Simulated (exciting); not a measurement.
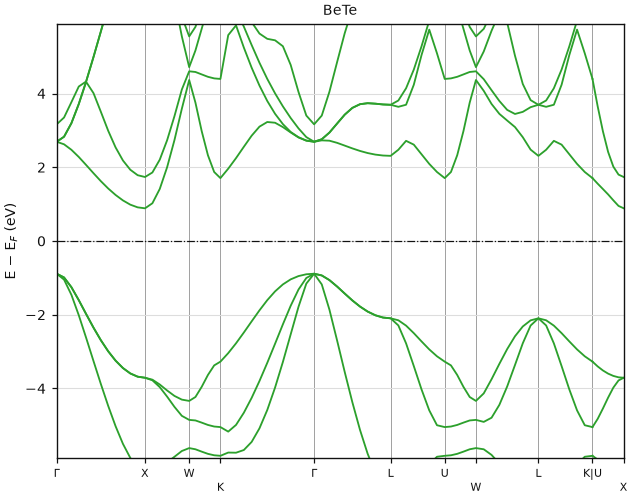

Band structure. Energies are counted from the Fermi level.

Question: Which Bravais lattice do the labels of the path belong to?

Answer: A face-centred cubic lattice: the path Γ–X–W–K–Γ–L–U–W–L–K|U–X runs through the special points of its Brillouin zone.

Calculation on zincblende BeTe, space group F-43m (No. 216), 2 atoms in the primitive cell; cubic a = 5.540 Å.

Computed with exciting sodium: LDA, all-electron LAPW+lo, shipped species files, valence relativity iora*, no spin polarisation, no spin-orbit coupling, 8×8×8 k mesh, Fermi-Dirac smearing of 0.05 eV.

Question: What does the band structure say about the gap?

Answer: A semiconductor. The gap along this path is 1.77 eV and indirect, from the valence-band top at Γ to the conduction-band bottom at X; the smallest direct gap is 3.58 eV, at Γ.

Question: How much do the top valence band and the lowest conduction band disperse along the path?

Answer: The top valence band spans 3.4 eV and the lowest conduction band 3.5 eV.

Question: How many bands meet at the valence-band top?

Answer: Three bands meet at the valence-band top at Γ: it is triply degenerate (spin aside).

Spin-orbit coupling is left out, which matters for Te. LDA, GGA and most meta-GGA functionals understate gaps.

Cost: the LDA band structure behind this (2 atoms in its input) took 5 min on one thread of Arm Neoverse V1. The command was `OMP_NUM_THREADS=1 exciting_smp`. The host was shared, so the time is rough.
